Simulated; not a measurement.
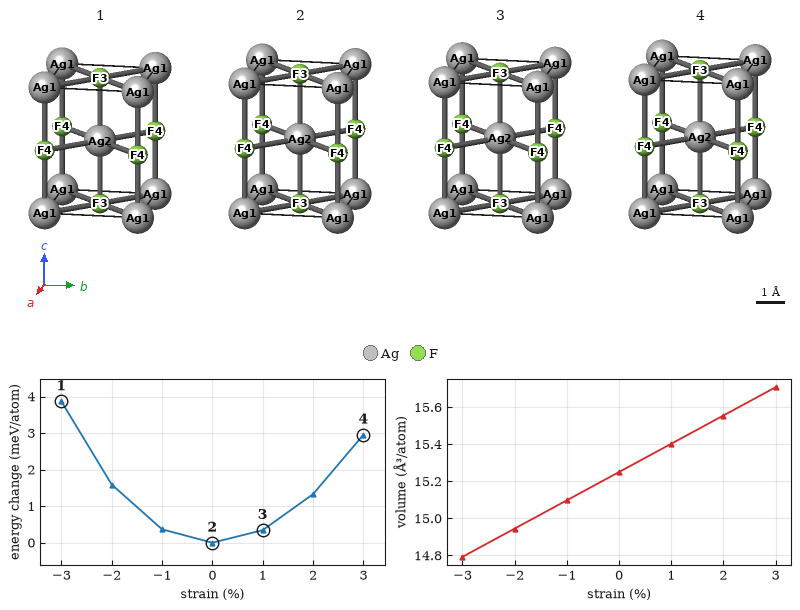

Members of a series of calculations on a crystal of AgF (set up in Fm-3m), marked on the first curve. A ball-and-stick model of the cell of the calculation, seen slightly off an axis.

Method: DFT PBE+D3(BJ), scalar-relativistic, plane waves, PAW. (plane-wave cutoff 420 eV; k-point mesh 12 × 12 × 8; occupations gaussian; smearing width 0.1 eV; no spin polarisation)

Which kind of strain is it, and how does the structure respond?

Strain along c alone, the other axes held, atoms relaxed. 1 (strain −3.0 %): energy change 3.9 meV/atom, volume 14.79 Å³ per atom. 2 (strain 0.0 %): energy change 0.0 meV/atom, volume 15.25 Å³ per atom. 3 (strain 1.0 %): energy change 0.3 meV/atom, volume 15.40 Å³ per atom. 4 (strain 3.0 %): energy change 3.0 meV/atom, volume 15.71 Å³ per atom. The rest compares 1 with 4. The drawn cell changes as follows: a = b unchanged at 3.507 Å, c 4.811 → 5.108 Å (+6.2 %); the volume changes by +6.2 %. Some distances before and after: Ag–F 2.405 → 2.554 Å.

Time and hardware: 7 of the runs behind this (PBE+D3(BJ) single point; inputs of 4 atoms) needed 6.5 to 8.9 s of wall time each (median 6.8 s), on one thread (processor not recorded). The program was a development build.
